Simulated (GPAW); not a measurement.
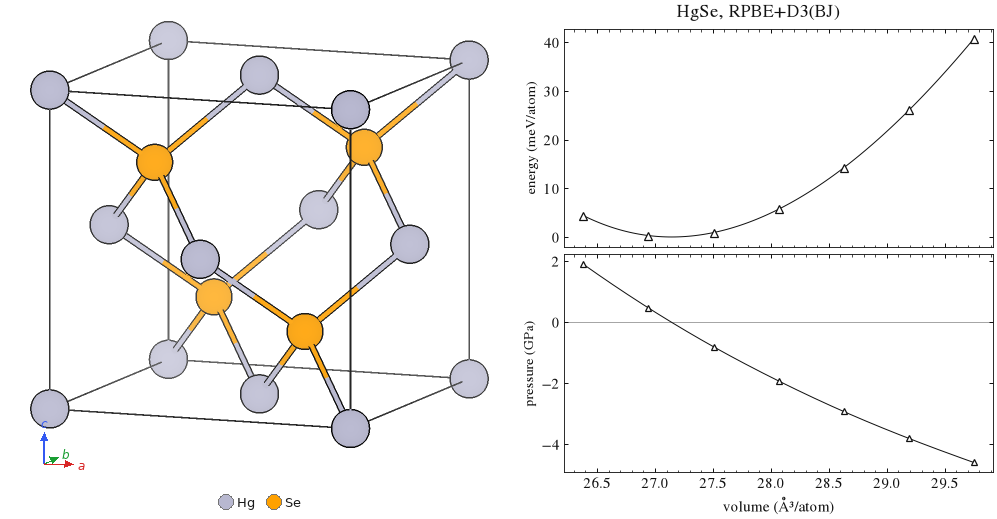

**Figure.** Energy and pressure against volume for HgSe, space group F-43m (No. 216). The conventional cell is drawn beside the plot.

A third-order Birch–Murnaghan fit gives V0 = 27.14 Å³/atom, B0 = 62.2 GPa and B′ = 4.8. The energy is 4.40 meV/atom at volume 26.38 Å³/atom and 40.70 meV/atom at 29.75 Å³/atom; the lowest computed point is at volume 26.94 Å³/atom (0.28 meV/atom), and no other minimum shows. The pressure falls from 1.89 GPa at volume 26.38 Å³/atom to −4.60 GPa at 29.75 Å³/atom, and changes sign near 27.15 Å³/atom.

Computed with GPAW 26.7.0: PAW DFT in plane waves, on a grid or in atomic orbitals, no spin polarisation; energies at scaled volumes of the given cell, shape and fractions fixed, counted from the fit's minimum, third-order Birch-Murnaghan fit. Level: RPBE with D3(BJ).

k mesh 6×6×6; occupations Fermi–Dirac; smearing width 0.05 eV; potentials GPAW PAW data sets (gpaw data 1.2.1); wave cutoff 600 eV; program settings basis pw.

Cell as given: a = 4.298 Å, b = 4.298 Å, c = 4.298 Å, α = 60.00°, β = 60.00°, γ = 60.00°; 2 atoms.

Caveats: spin-orbit coupling left out, heavy elements.

Run time: the RPBE+D3(BJ) equation of state behind this (2 atoms in its input) took 77 s of wall time on one thread of Arm Neoverse V1. The host was shared, so the time is rough.
